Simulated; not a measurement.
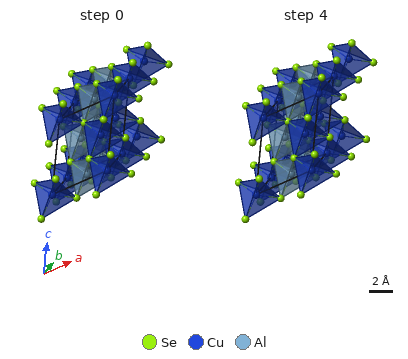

The structure of a crystal of AlCuSe₂ (set up in I-42d) before (left) and after (right) a relaxation, at one scale.

Style: polyhedral. Shown: the cell of the calculation, repeated 1 × 2 × 1 with one cell outlined, slightly off an axis.

Level of theory: DFT, PAW plane waves, PBE.

Input
```yaml
crystal:
  lattice:
    - [0.0, 5.586324, 0.0]
    - [5.586324, 0.0, 0.0]
    - [2.793162, 2.793162, -5.431176]
  atoms:
    - { symbol: Se, position: [0.375, 0.385, 0.75] }
    - { symbol: Se, position: [0.615, 0.125, 0.25] }
    - { symbol: Se, position: [0.875, 0.865, 0.75] }
    - { symbol: Se, position: [0.135, 0.625, 0.25] }
    - { symbol: Cu, position: [0.0, 0.0, 0.0] }
    - { symbol: Cu, position: [0.75, 0.25, 0.5] }
    - { symbol: Al, position: [0.5, 0.5, 0.0] }
    - { symbol: Al, position: [0.25, 0.75, 0.5] }
  symmetry: { tolerance: 0.0003 }
kpoints:
  mp_grid: { grid: [5, 5, 5], shift: [0.5, 0.5, 0.5] }
magnetization:
  spin_polarized: false
scf:
  occupations: { method: fermi_dirac }
hamiltonian:
  pseudopotentials: { kind: paw }
  xc: pbe
basis:
  ecutwfc: 420
output:
  forces: true
  stress: true
  eigenvalues: true
relax:
  max_steps: 40
  cell: {}
```

Launched with:
```bash
dft run input.yaml --threads 1 --pin off --max-ram 2560MiB --backend cpu --events-out ev --progress --plain --runs-dir out
```

**Describe what moved and what it gained.**

The largest moves relative to the cell, 0.048 Å, are those of Se1, Se2, Se3 and Se4. Se3 goes along +b. Al and Cu stay in place. The volume changes by +5.0 %, with a = b 5.586 → 5.648 Å (+1.1 %), c 6.716 → 6.859 Å (+2.1 %), α 65.4° → 65.7°, β 65.4° → 65.7°. Some distances before and after: Se1–Al7 2.365 → 2.430 Å, Se1–Cu5 2.430 → 2.441 Å. Bond angles that change, for instance: Cu5–Se2–Cu6 106.6° → 108.8°. The space group stays I-42d (No. 122). The energy falls by 19.1 meV per atom in 3 accepted moves (4 points after the start). The largest force component goes from 0.57 to 0.0026 eV/Å. Pressure: 3.96 GPa at the start and −0.01 GPa at the end. The SCF was repeated once at an unchanged geometry on a basis and grid sized afresh for the cell, which shifted the energy by 0.2 meV per atom at most.

Time and hardware: the run behind this (8 atoms in its input) took 4.8 min of wall time on one thread of Arm Neoverse N1, with a peak memory of 0.57 GiB. The host was shared, so the time is rough. The program was a development build.
